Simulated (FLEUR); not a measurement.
System: CaH2O2, space group P-3m1 (No. 164), 5 atoms in the cell.

Space group P-3m1 (No. 164). a = 3.589 Å, b = 3.589 Å, c = 4.911 Å, α = 90.00°, β = 90.00°, γ = 120.00°
```json
{"atom": "Ca", "site": "1a", "symmetry": "-3m.", "x": "0.0000", "y": "0.0000", "z": "0.0000"}
{"atom": "O", "site": "2d", "symmetry": "3m.", "x": "0.6667", "y": "0.3333", "z": "0.2341"}
{"atom": "H", "site": "2d", "symmetry": "3m.", "x": "0.6667", "y": "0.3333", "z": "0.4285"}
```

Computed with FLEUR: PBEsol, all-electron, no spin polarisation, no spin-orbit coupling, 9×9×6 k mesh, Fermi-Dirac smearing of 0.05 eV.

Predict the main features of the band structure and density of states. The path is Γ–M–K–Γ–A–L–H–A|L–M|K–H.

An insulator. The gap along this path is 4.09 eV and direct: both edges lie at Γ. Two bands meet at the valence-band top at Γ: it is doubly degenerate (spin aside). The top valence band spans 0.8 eV and the lowest conduction band 3.8 eV. The direct gaps are 8.71 eV at H, 6.59 eV at M and 7.03 eV at K.

LDA, GGA and most meta-GGA functionals understate gaps.

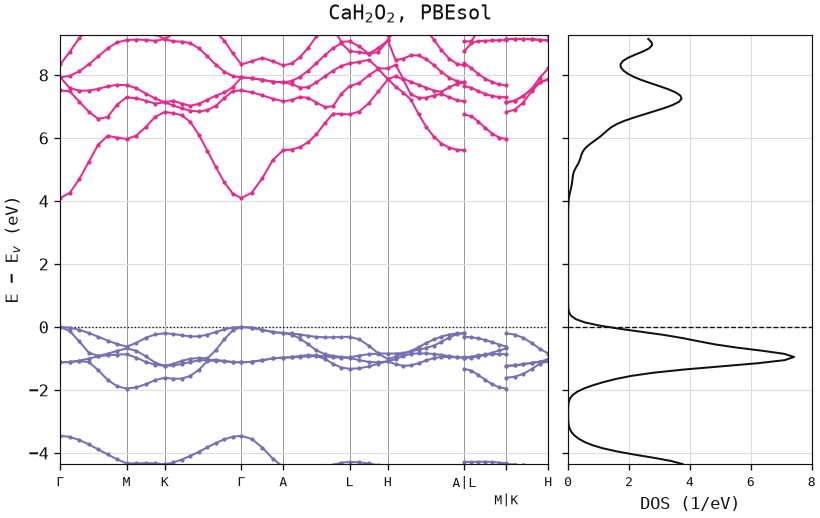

Band structure and density of states. Energies are counted from the top of the valence band. The DOS curve is built from the levels of the k mesh with Gaussians 0.55 eV wide, which also blur the band edges; ripples of that width can come from the mesh.

Timing: the PBEsol band structure behind this (5 atoms in its input) needed 3.2 min of wall time on 4 MPI ranks of AMD EPYC 9R45 (Zen 5). Command: `inpgen -f crystal.txt -profile fastHighL; mpirun -n 4 fleur_MPI -pe_per_kpt 1; mpirun -n 4 fleur_MPI -pe_per_kpt 1 (bands)`. The host was shared, so the time is rough.
